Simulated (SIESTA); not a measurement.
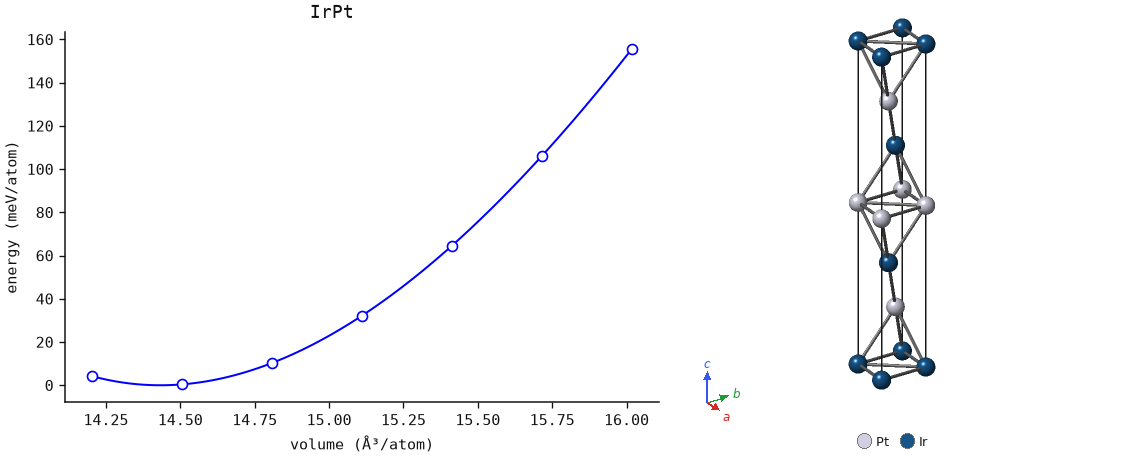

The picture above shows the energy against volume for IrPt, space group R-3m (No. 166). The conventional cell is drawn beside the plot.

Starting cell:
```yaml
crystal:
  lattice:
    - [1.39242, 0.80392, 4.49970]
    - [-1.39242, 0.80392, 4.49970]
    - [0.00000, -1.60783, 4.49970]
  atoms:
    - { symbol: Pt, position: [0.50000, 0.50000, 0.50000] }
    - { symbol: Ir, position: [0.00000, 0.00000, 0.00000] }
```

Computed with SIESTA 5.4.2: DFT in numerical atomic orbitals with pseudopotentials, no spin polarisation; energies at scaled volumes of the given cell, shape and fractions fixed, counted from the fit's minimum, third-order Birch-Murnaghan fit. Level: LDA.

- k mesh: 11×11×11
- occupations: Fermi–Dirac
- smearing width: 0.05 eV
- potentials: PseudoDojo 0.4 standard, converted to PSML, two zetas on semicore shells
- program settings: basis DZP, mesh cutoff 800 Ry

This calculation gives: equilibrium volume 14.43 Å³/atom and bulk modulus 358 GPa.

Now Ir is replaced by Cu on all its sites, which gives CuPt in the same structure. What happens?

The equilibrium volume falls from 14.43 to 13.16 Å³/atom (−8.8 %) and the bulk modulus falls from 358 to 255 GPa (−29 %).

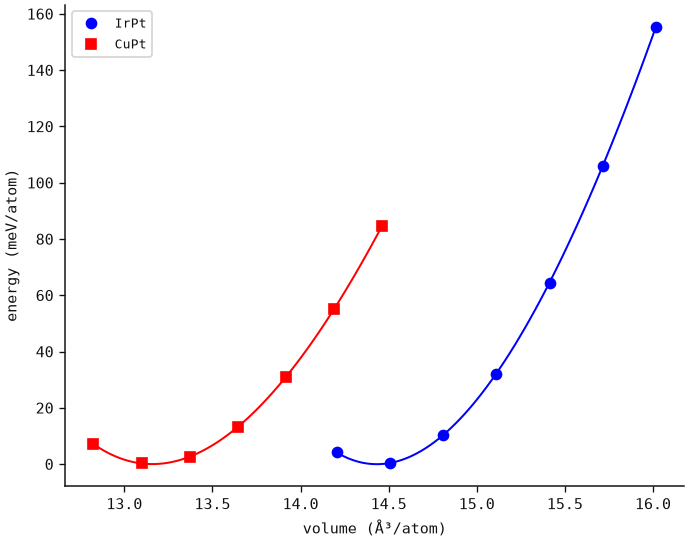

The two results together.

For IrPt, limits of the calculation: mulliken charges of long orbitals; short basis over semicore shells; spin-orbit coupling left out, heavy elements; valence orbitals made in semicore potential; the atomic fractions, and in a volume scan the shape, are frozen while scaling, which makes layered, chain and framework solids too stiff.

For CuPt, limits of the calculation: mulliken charges of long orbitals; short basis over semicore shells; spin-orbit coupling left out, heavy elements; the atomic fractions, and in a volume scan the shape, are frozen while scaling, which makes layered, chain and framework solids too stiff.

V0 and the bulk modulus come from third-order Birch–Murnaghan fits.

Timing: two timed runs behind this (LDA equation of state; inputs of 2 atoms) needed 18 min of wall time each, on one thread of Arm Neoverse V1. The hosts were shared with other jobs, which can slow a run.
